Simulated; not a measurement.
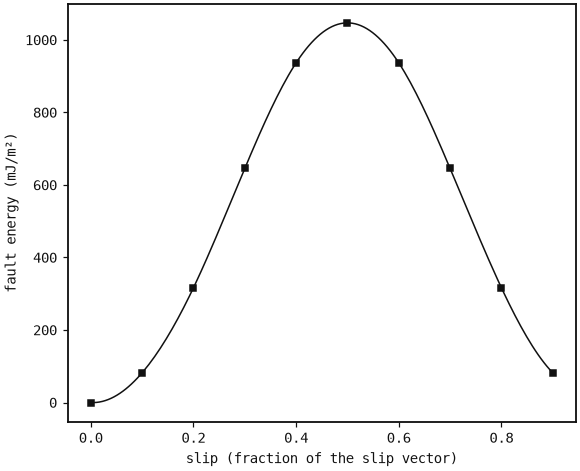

Caption: Fault energy against slip for Si, space group P6/mmm (No. 191).

The points at slip 0.6, 0.7, 0.8 and 0.9 follow from computed ones by symmetry.

The highest fault energy among the points, a lower bound to the barrier to rigid slip along this vector, is 1050 mJ/m² at slip 0.5; no local minimum, hence no metastable fault, shows among the points. The spacing at cut is 2.49 Å.

Calculation: rigid slide of a crystal across a plane by tilting cell vector c, one fault a cell, unrelaxed, by plane-wave density functional theory with PAW datasets, free energies less that of the undisturbed cell; scalar-relativistic. Level: r2SCAN, no spin polarisation.

wave cutoff 500 eV; k mesh 26×26×6; occupations Gaussian; smearing width 0.15 eV; k shift (0, 0, 0) (mesh steps); start relaxed; height of the cut 0 (fraction of cell vector c); slip vector (1, 0) (multiples of cell vectors a and b).

Structure:
```xyz
4
Lattice="-2.6290 0.0000 0.0000 -1.3145 -2.2768 0.0000 0.0000 0.0000 9.9752" Properties=species:S:1:pos:R:3 pbc="T T T"
Si    0.0000    0.0000    8.7283
Si    0.0000    0.0000    1.2469
Si    0.0000    0.0000    3.7407
Si    0.0000    0.0000    6.2345
```

Run times: 6 of the runs behind this (r2SCAN single point; inputs of 4 atoms) needed 6.8 to 29 s of wall time each (median 28 s), on 2 threads of AMD EPYC 9R45 (Zen 5). Launch command: `dft run input.yaml --threads 2 --pin off --max-ram 5120MiB --backend cpu --events-out ev --progress --plain --runs-dir out`. The hosts were shared, and the program was a development build.
